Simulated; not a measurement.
System: SnO, space group Pmn2_1 (No. 31).

Starting cell:
```
CELL_PARAMETERS angstrom
3.34567 0.00000 0.00000
0.00000 5.71186 0.00000
0.00000 0.00000 3.92136
ATOMIC_POSITIONS crystal
Sn 0.00000 0.23474 0.52694
Sn 0.50000 0.76526 0.02694
O 0.00000 0.88336 0.72306
O 0.50000 0.11664 0.22306
```

How it was computed, with an electronic-structure code: third-order Birch-Murnaghan fit to density functional energies at scaled volumes of the given relaxed cell, shape and atoms relaxed at each volume (as far as symmetry leaves them free); energies count from the fitted minimum; plane waves with PAW datasets, Γ-centred k mesh. Level: PBE with D3(BJ), no spin polarisation.

- wave cutoff: 420 eV
- k mesh: 8×6×6
- occupations: Gaussian
- smearing width: 0.02 eV

What does the calculation give for the energy above the minimum and pressure against volume? The volume takes the values 16.486, 17.048, 17.610, 18.172, 18.734, 19.296, 19.858, 20.608 Å³/atom.

A third-order Birch–Murnaghan fit gives V0 = 18.72 Å³/atom, B0 = 15.7 GPa. The energy above the minimum is 20.6 meV/atom at volume 16.486 Å³/atom and 6.4 meV/atom at 20.608 Å³/atom; the lowest computed point is at volume 18.734 Å³/atom (0.0 meV/atom), in a single well. The pressure falls from 3.65 GPa at volume 16.486 Å³/atom to −0.99 GPa at 20.608 Å³/atom, and changes sign near 18.73 Å³/atom.

```tsv
volume (Å³/atom)	energy above the minimum (meV/atom)	pressure (GPa)
16.486	20.6	3.65
17.048	10.3	2.32
17.610	4.1	1.36
18.172	0.9	0.59
18.734	0.0	0.00
19.296	0.8	-0.44
19.858	2.7	-0.74
20.608	6.4	-0.99
```

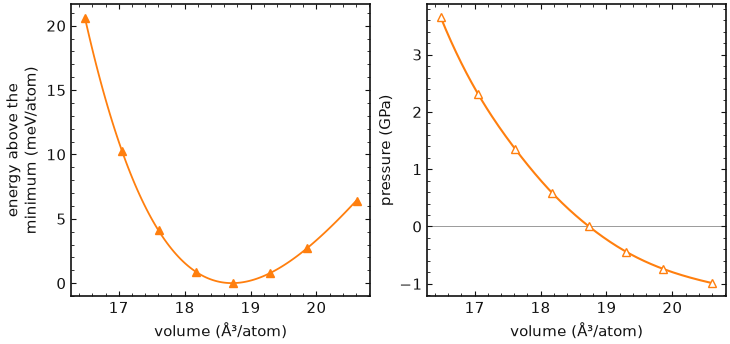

Caveats: pressure derivative unusual.

Wall-clock times with 4 atoms in the input, where recorded: PBE+D3(BJ) fixed-volume relaxation (7 runs), 95 s to 2.2 min each on one thread (processor not recorded); PBE+D3(BJ) cell relaxation, 8.1 min on one thread of Intel Xeon at 2.5 GHz (Skylake/Cascade Lake). Launch command of the longest: `dft run input.yaml --threads 1 --pin off --max-ram 2560MiB --backend cpu --events-out ev --progress --plain --runs-dir out`. Each time covers all that its run computed. Some hosts were shared, and the program was a development build.
